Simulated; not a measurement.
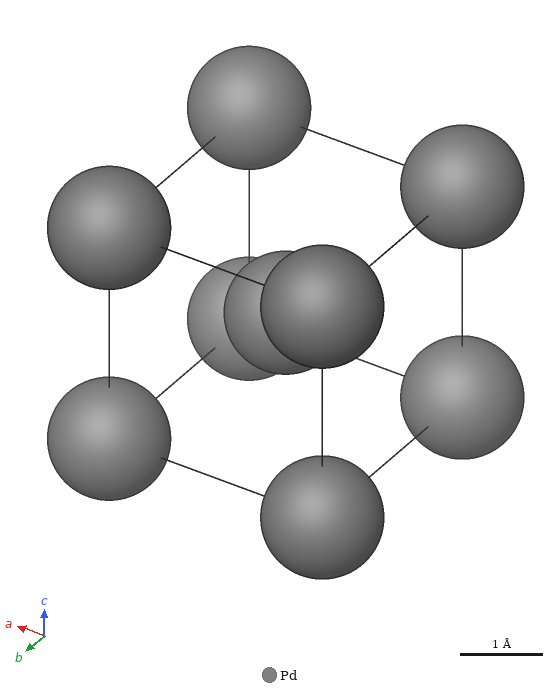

The starting point is a symmetric starting cell of Pd. A spheres-only model of the conventional cell (2 times the calculation's cell), seen from a free direction. Lengths and directions refer to the drawn axes.

The calculation used an electronic-structure code, DFT r2SCAN, scalar-relativistic, plane waves, PAW. Settings: plane-wave cutoff 500 eV; k-point mesh 18 × 18 × 18; occupations gaussian; smearing width 0.1 eV; no spin polarisation.

Now this is done to it. All lengths are scaled by +3.8 % (volume +11.8 %), the atoms keeping their fractional coordinates. No relaxation follows. The starting cell wasn't computed here and needn't be at equilibrium, so the pressure needn't be due to the change alone.

Input file:
```yaml
crystal:
  lattice:
    - [-1.6319647868, 1.6319647868, 1.6319647868]
    - [1.6319647868, -1.6319647868, 1.6319647868]
    - [1.6319647868, 1.6319647868, -1.6319647868]
  atoms:
    - { symbol: Pd, position: [0.0, 0.0, 0.0] }
basis:
  ecutwfc: 500
kpoints:
  mp_grid: { grid: [18, 18, 18] }
hamiltonian:
  xc: r2scan
scf:
  occupations: { method: gaussian, width: 0.1 }
output:
  forces: true
  stress: true
  eigenvalues: true
```

Run as
```bash
dft run input.yaml --threads 1 --pin off --max-ram 1331MiB --backend cpu --events-out ev --progress --plain --runs-dir out
```

> What is the effect?

The pressure is −17.5 GPa (not all of it need come from the change, since the unchanged cell can be under pressure at this level too). All forces vanish by symmetry. Near-neighbour distances before and after: Pd–Pd 3.145 → 3.264 Å, Pd–Pd 2.723 → 2.827 Å. The space group stays Im-3m (No. 229).

The changed structure in the same view:

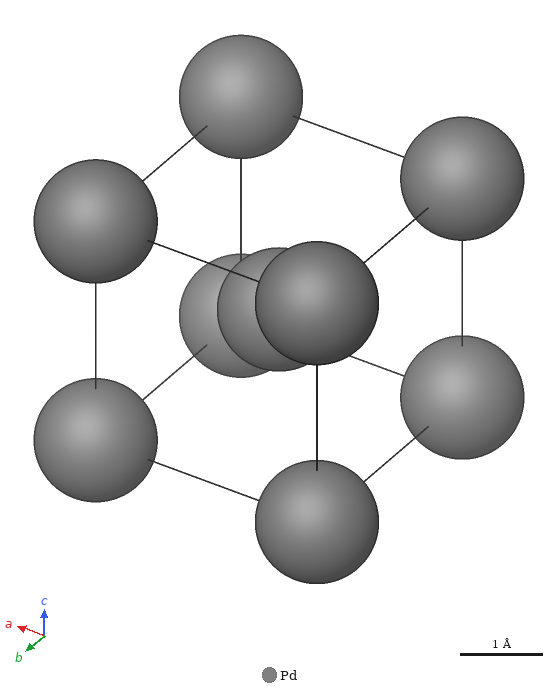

Time and hardware: the r2SCAN single point behind this took 11 s of wall time on one thread (processor not recorded). The program was a development build.
